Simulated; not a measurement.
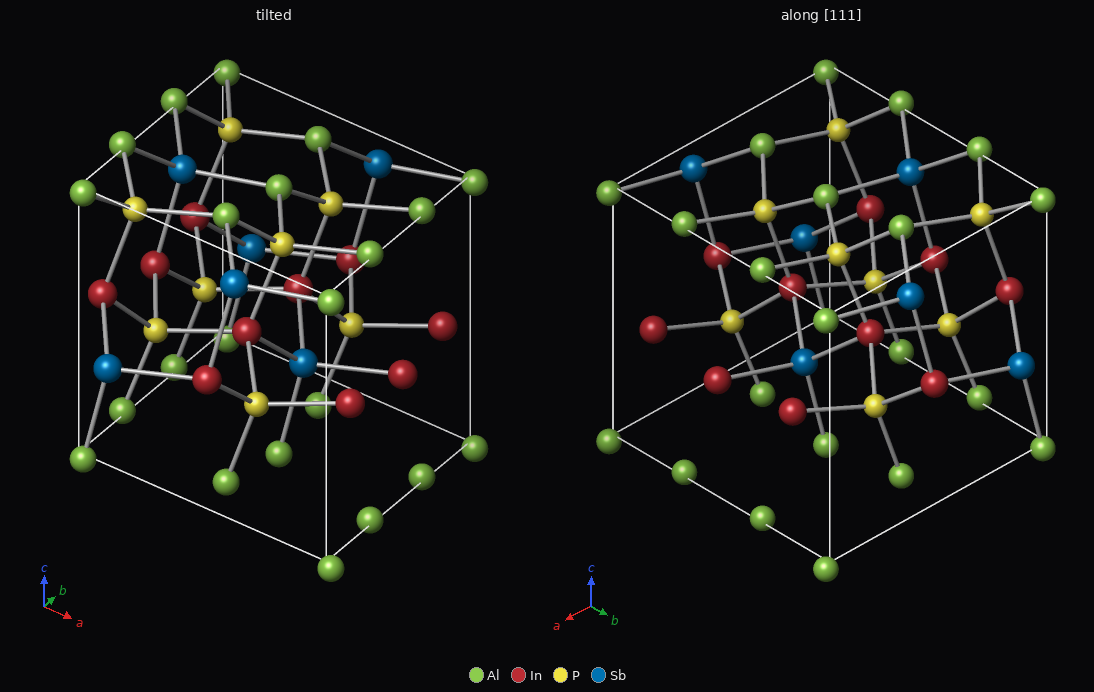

An orthographic ball-and-stick view of the structure, slightly off an axis and along [111]. The box is the conventional unit cell; atoms on or close to its faces, edges and corners are drawn wherever they repeat.

Explain the picture.

The structure is one of Al$_{3}$In$_{3}$Sb$_{2}$P$_{4}$. The symmetry is that of Cm (No. 8), on a base-centred monoclinic lattice. Counting shared atoms by their share gives 6 Al, 6 In, 4 Sb, 8 P, or 24 atoms. Al takes two kinds of site: 4b with three P and one Sb in a distorted tetrahedral arrangement; 2a with two Sb and two P in a distorted tetrahedral arrangement. In takes two kinds of site: 4b with three P and one Sb in a distorted tetrahedral arrangement; 2a with two P and two Sb in a distorted tetrahedral arrangement. Sb takes two kinds of site: 2a with three In and one Al in a tetrahedral arrangement; 2a with three Al and one In in a distorted tetrahedral arrangement. P takes two kinds of site: 4b with three In and one Al in a distorted tetrahedral arrangement; 4b with three Al and one In in a distorted tetrahedral arrangement. The bonds build a three-dimensional framework.

The structure was taken from a structure listed in the Materials Project, with elements exchanged, so it need not be a known form of the compound. The final geometry of a relaxation with DFT PBEsol, scalar-relativistic, plane waves, PAW is shown.

The PBEsol cell relaxation behind this (12 atoms in its input) took 4.7 min (wall time) on 2 threads of Intel Xeon Platinum 8488C (Sapphire Rapids), with a peak memory of 1.3 GiB. The command was `dft run input.yaml --threads 2 --pin off --max-ram 5120MiB --backend cpu --events-out ev --progress --plain --runs-dir out`. The host was shared with other jobs. The program was a development build.
